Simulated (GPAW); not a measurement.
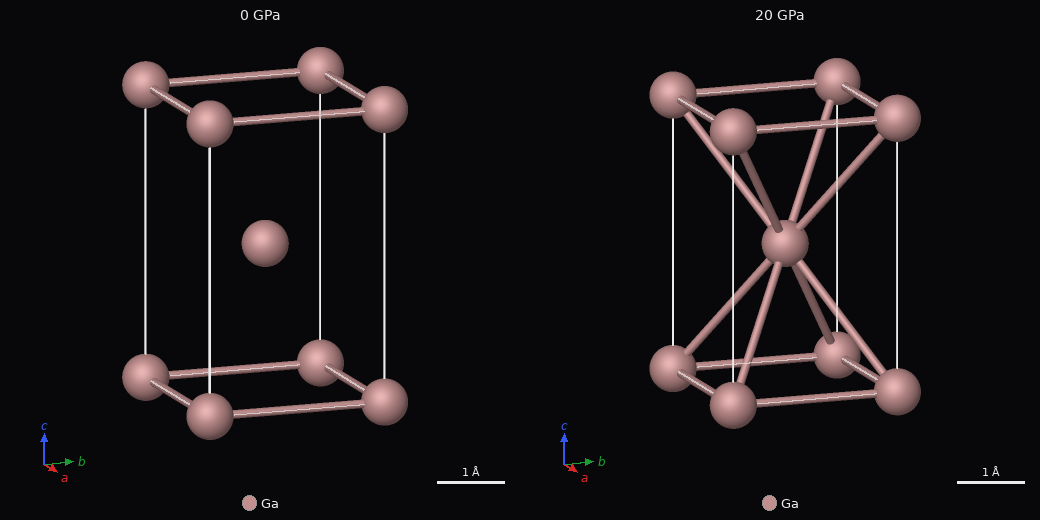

Ga, space group I4/mmm (No. 139), relaxed (cell and atoms) under a series of hydrostatic pressures; the conventional cell is drawn at the lowest and the highest, to one scale (sticks follow a distance rule). The start was a structure listed in the Materials Project. This isn't the form of Ga at room conditions, which is orthorhombic.

Alike in all runs: GPAW 26.7.0; functional PBEsol; potentials PAW data sets generated in the run's folder for this functional; cutoff 600 eV; k mesh 13 × 13 × 13 on the run's cell of 1 atom; occupations fermi-dirac, width 0.05 eV; no spin polarisation; no spin-orbit coupling.

```tsv
pressure (GPa)	volume (Å³/atom)	a (Å)	c (Å)
0.1	17.693	2.799	4.516
2.0	17.175	2.766	4.490
4.9	16.562	2.735	4.427
9.8	?	?	?
19.9	14.607	2.630	4.223
```

### What equation of state do the given rows imply, and what volume does it predict for the missing row?

The fit gives V0 = 17.71 Å³/atom, B0 = 61 GPa and B0′ = 5.5, which puts the volume at 9.8 GPa at 15.75 Å³/atom. The run gave volume 15.764 Å³/atom; a 2.694 Å; c 4.345 Å.

### Which axis yields most up to 20 GPa?

The axes shrink nearly alike: a −6.0 %, c −6.5 %, against −17.4 % in volume.

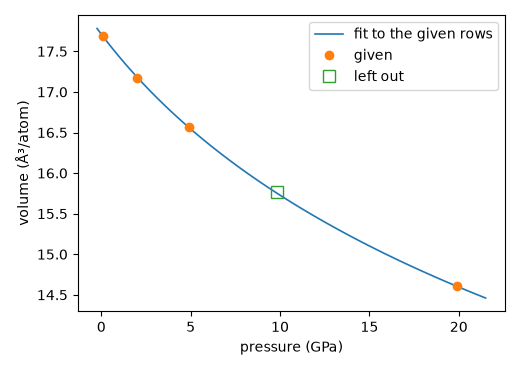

Volume against pressure, with the fit. The structure was kept in its own symmetry, so a change to another phase within this range wouldn't be seen.

Caveat: the grids may change between steps.

Cost: 5 timed runs behind this (PBEsol cell relaxation) took 88 s to 2.3 min of wall time each (median 1.7 min), on one thread of Arm Neoverse V1. The hosts were shared with other jobs.
